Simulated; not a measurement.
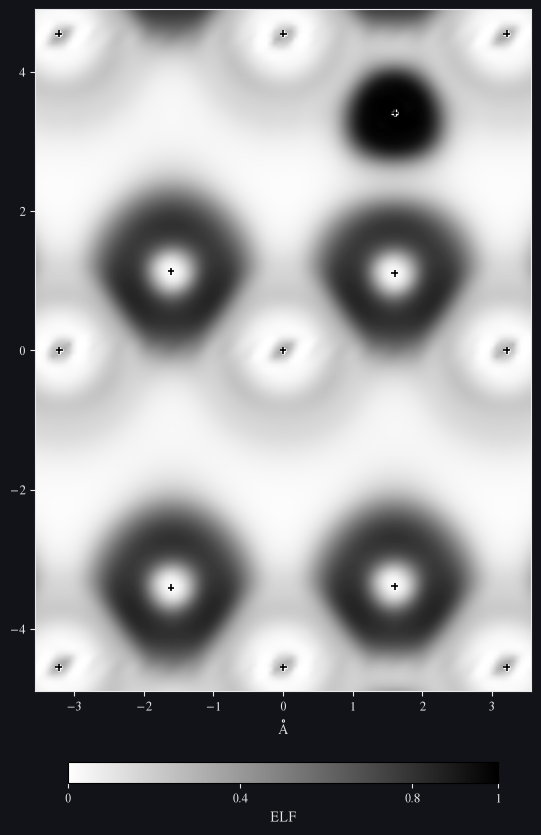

The electron localisation function on a plane through atoms (crosses mark nuclei in the plane).

Theory: DFT PBE, scalar-relativistic, plane waves, PAW.

Candidates:
A. Ga$_{8}$HN$_{8}$ (cell with a defect), a = 6.43 Å, b = 6.43 Å, c = 6.43 Å, α = 60.00°, β = 60.00°, γ = 60.00°. Spin-polarised.
B. AlIn$_{2}$N$_{3}$, a = 10.29 Å, b = 5.92 Å, c = 5.50 Å, α = 90.00°, β = 90.00°, γ = 90.00°. Space group Cmc2₁; a structure from a database of computed crystals, not necessarily the ambient phase.
C. AlN, a = 7.63 Å, b = 7.63 Å, c = 7.63 Å, α = 109.47°, β = 109.47°, γ = 109.47°. Space group F-43m; a structure from a database of computed crystals, not necessarily the ambient phase.

Which system is this?

Candidate A: Ga$_{8}$HN$_{8}$ on the (011̄) plane of the calculation cell, which holds Ga, N and H. Ga–N (1.95 Å): the ELF peaks at about 0.85 in the valence shell of N, 0.7 Å from its nucleus, and is about 0.45 at the midpoint. Ga–H (1.97 Å): the ELF climbs to about 1 towards the hydrogen.

Wall time of the runs: PBE single point (32 atoms), 1.1 s on 4 threads of AMD EPYC 9R45 (Zen 5); PBE cell relaxation (12 atoms), 35 s on 2 threads of AMD EPYC 9R45 (Zen 5); PBE relaxation (17 atoms), 55 s on 4 threads of virtual AMD Turin (Zen 5). This isn't a like-for-like benchmark. The hosts were shared, and the program was a development build.
